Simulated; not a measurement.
# CdSe: 5 runs along one coordinate

System: CdSe (Fm-3m, 2 atoms in the cell).
Method: Kohn-Sham DFT of a periodic cell, PBE, built-in PAW, no spin polarisation.

The 5 runs differ only in the geometry, by an even scaling of the cell at fixed fractional positions. The structure derives from a Materials Project entry.

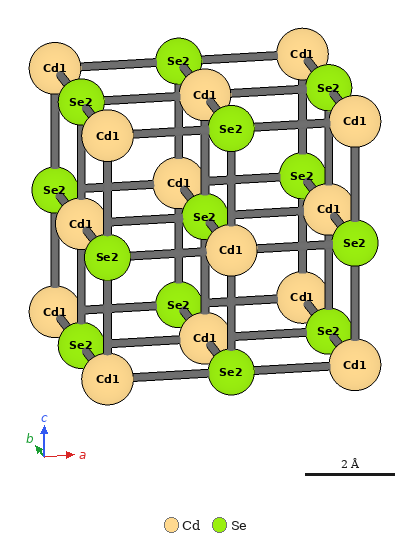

Figure 1. The structure of run 3 (ball-and-stick view of the cell 4 times as large as that of the calculation, set on its symmetry axes, seen slightly off an axis; atoms are numbered from 1 in the order of the input).

## Input of run 3
```yaml
crystal:
  lattice:
    - [0.0, 2.8546691101, 2.8546691101]
    - [2.8546691101, 0.0, 2.8546691101]
    - [2.8546691101, 2.8546691101, 0.0]
  atoms:
    - { symbol: Cd, position: [0.0, 0.0, 0.0] }
    - { symbol: Se, position: [0.5, 0.5, 0.5] }
hamiltonian:
  xc: pbe
  pseudopotentials: { kind: paw }
kpoints:
  mp_grid: { grid: [8, 8, 8] }
scf:
  occupations: { method: fermi_dirac, width: 0.05 }
output:
  forces: true
  stress: true
  eigenvalues: true
```

Command:
```bash
dft run input.yaml --threads 1 --pin off --max-ram 2560MiB --backend cpu --events-out ev --progress --plain --runs-dir out
```

Lattice vectors (Å) and fractional positions of run 3:
```
   0.000000    2.854669    2.854669
   2.854669    0.000000    2.854669
   2.854669    2.854669    0.000000
Cd  0.000000  0.000000  0.000000
Se  0.500000  0.500000  0.500000
```

Run 2 differs from it as follows:
```diff
-    - [0.0, 2.8546691101, 2.8546691101]
-    - [2.8546691101, 0.0, 2.8546691101]
-    - [2.8546691101, 2.8546691101, 0.0]
+    - [0.0, 2.8351159683, 2.8351159683]
+    - [2.8351159683, 0.0, 2.8351159683]
+    - [2.8351159683, 2.8351159683, 0.0]
```

## Results, with one run withheld

```csv
run,volume per atom (Å³),"free energy per atom, from the lowest run given (meV)",pressure (GPa)
1,22.314,14.78,3.89
2,22.788,?,?
3,23.263,0.88,0.92
4,23.738,0.00,−0.31
5,24.687,8.21,−2.39
```

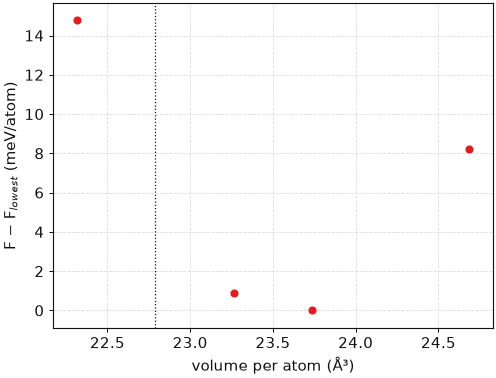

Figure 2. Free energy per atom of the runs given; the dotted line marks run 2.

Fit the runs given and predict run 2.

A quadratic polynomial in V^(−2/3) (the Birch–Murnaghan form), fitted to the 4 runs given, misses them by at most 0.03 meV per atom. With x = V^(−2/3) − 0.12197 Å⁻², it reads F = 0.033698 + 679.64 x + 6.7462e+05 x² (meV per atom). At run 2 it gives 5.72 meV per atom, and the run itself gives 5.63. The slope of the fit gives a pressure −dF/dV of 2.32 GPa there, and the run prints 2.31 GPa. The fit has its minimum at 23.622 Å³ per atom, where V d²F/dV² gives 60 GPa: the bulk modulus at this level, since symmetry fixes the shape and the positions.

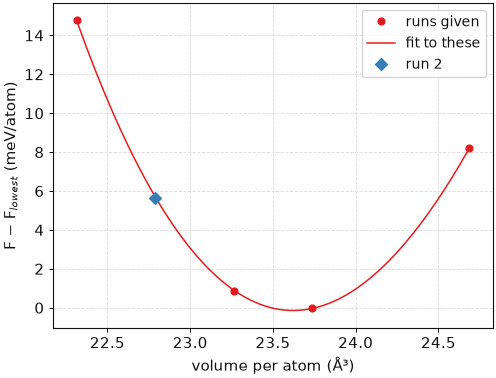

Figure 3. The fit and the withheld run.

## Output, shortened to warnings, some set-up lines, iterations and results (run 2)
```
Basis set: ecut = 420 eV, 893 PW (Γ), exchange–correlation on 54×54×54 points (8 copies of the dense FFT grid, shifted against one another)
Symmetry: 48 space group operations
k-points: 29 of 512
Initial density: superposition of atomic densities (neutral atoms: chi_scale 0, normalization atom), corrected by the library's trained network
[...]
SCF iter   1: F=—  HF=-13724.491519 eV  |F-HF|=—  |Δ(HF+E_count)|=         —  Δρ=9.60e-4  dr2=3.21e-4  ethr=1.77e-3  ⟨swp⟩=5.7  Hψ=2640  notcnv=0
SCF iter   2: F=—  HF=-13724.492383 eV  |F-HF|=—  |Δ(HF+E_count)|=   8.64e-4  Δρ=3.53e-4  dr2=4.42e-5  ethr=8.90e-7  ⟨swp⟩=2.2  Hψ=1330  notcnv=0
SCF iter   3: F=—  HF=-13724.492443 eV  |F-HF|=—  |Δ(HF+E_count)|=   6.03e-5  Δρ=1.39e-4  dr2=8.27e-6  ethr=1.23e-7  ⟨swp⟩=2.0  Hψ=900  notcnv=0
SCF iter   4: F=—  HF=-13724.492449 eV  |F-HF|=—  |Δ(HF+E_count)|=   6.34e-6  Δρ=4.42e-5  dr2=6.93e-7  ethr=2.30e-8  ⟨swp⟩=2.0  Hψ=1030  notcnv=0
SCF iter   5: F=-13724.492450 eV  HF=-13724.492450 eV  |F-HF|=5.53e-9  |Δ(HF+E_count)|=   3.67e-7  Δρ=9.27e-6  dr2=3.04e-8  ethr=1.93e-9  ⟨swp⟩=2.1  Hψ=1093  notcnv=0
SCF iter   6: F=-13724.492450 eV  HF=-13724.492450 eV  |F-HF|=1.79e-9  |Δ(HF+E_count)|=   1.90e-8  Δρ=2.32e-6  dr2=1.19e-9  ethr=8.44e-11  ⟨swp⟩=2.0  Hψ=2123  notcnv=0
SCF 1 converged in 6 iterations: F = -13724.492450 eV  dr2 = 1.19e-9
SCF converged after 6 iterations
Free energy (F): -13724.492450 eV
Harris-Foulkes:  -13724.492450 eV  (|F-HF|=1.79e-9)
Internal energy: -13724.490084 eV  (E = F + TS)
E sigma→0 (E₀):  -13724.491267 eV
Entropy (-TS):   -0.002366 eV (-1.183 meV/atom)
Fermi energy:    10.805919 eV
--- Per-component energies (eV) ---
  E_band       = -783.276255
  E_kinetic    = 623.970624
  E_local      = -5408.414392  (includes V_loc(G=0)·N_el)
  E_nonlocal   = -561.709261
  E_hartree    = 2602.599190
  E_xc         = -281.112080
  E_vxc        = -320.068049  (∫ρ·V_xc dr)
  E_paw        = -5995.244824  (= ΣΔE_a)
  E_vpaw       = -322.251696  (= ΣTr[D̂ρ^β])
  E_aug_tail   = -0.000550  (compensation charges beyond the density's cutoff)
  E_ewald      = -4704.578792
  E_smearing   = -0.002366  (= −TS)
  E_closure    = 0.000000  (closes the sum)
  Σ components = -13724.492450   (vs F -13724.492450, Δ=0.00e0)
--- Forces (eV/Å), atoms counted from 1 ---
  atom   1  Cd    -0.00000000     0.00000000    -0.00000000
  atom   2  Se     0.00000000     0.00000000    -0.00000000
  max |Σ_I F_I| component: 1.34e-29 eV/Å
--- Stress (GPa, compression-positive) ---
        2.314676       0.000000       0.000000
       -0.000000       2.314676       0.000000
        0.000000      -0.000000       2.314676
  P = ⅓ Tr σ = 2.3147 GPa (23.147 kbar)
```

Run times: 5 timed runs behind this (PBE single point; inputs of 2 atoms) took 1.3 to 1.6 s of wall time each (median 1.4 s), on one thread of Intel Xeon at 2.3 GHz. The hosts were shared, and the program was a development build.
